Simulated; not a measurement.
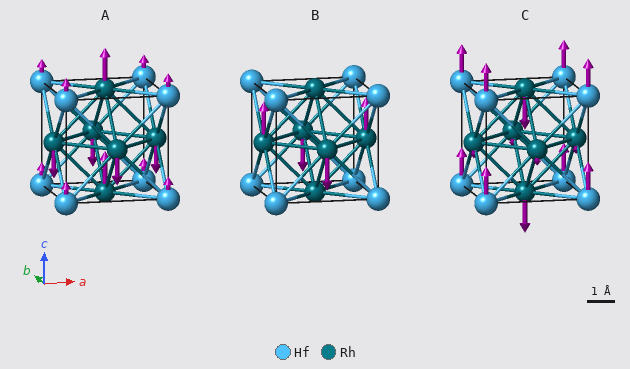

Three optical modes of a crystal of HfRh3 at the zone centre, in no order (one member of each degenerate set). The purple arrows are the displacements of the atoms (eigenvector over the root of the mass), of arbitrary overall length and sign. A ball-and-stick model of the cell of the calculation, seen slightly off an axis.

These are results of an electronic-structure code, DFT PBEsol, scalar-relativistic, plane waves, PAW, not measurements. Settings: plane-wave cutoff 420 eV; k-point mesh 12 × 12 × 12; occupations fermi dirac; smearing width 0.15 eV; no spin polarisation.

The frequencies depend somewhat on the k-mesh and the smearing.

### Order them from the lowest to the highest frequency (imaginary ones first).

C (135 cm⁻¹), B (178 cm⁻¹), A (210 cm⁻¹). C, T₁u: All motion is along c; the kinetic energy is shared as Hf 53 %, Rh 47 %. B, T₂u: The Hf atoms stay at rest; all motion is along c; atoms of one kind move against one another, with no net shift of their sublattice. A, T₁u: All motion is along c; the kinetic energy is shared as Rh 90 %, Hf 10 %. The crystal is metallic in this run.

Run time: a run of the PBEsol phonon calculation behind this took 14 min on one thread of Arm Neoverse V2, with a peak memory of 2.1 GiB. The command was `dft run input.yaml --threads 1 --pin off --max-ram 3072MiB --backend cpu --events-out ev --progress --plain --runs-dir out`. The host was shared with other jobs. The program was a development build.
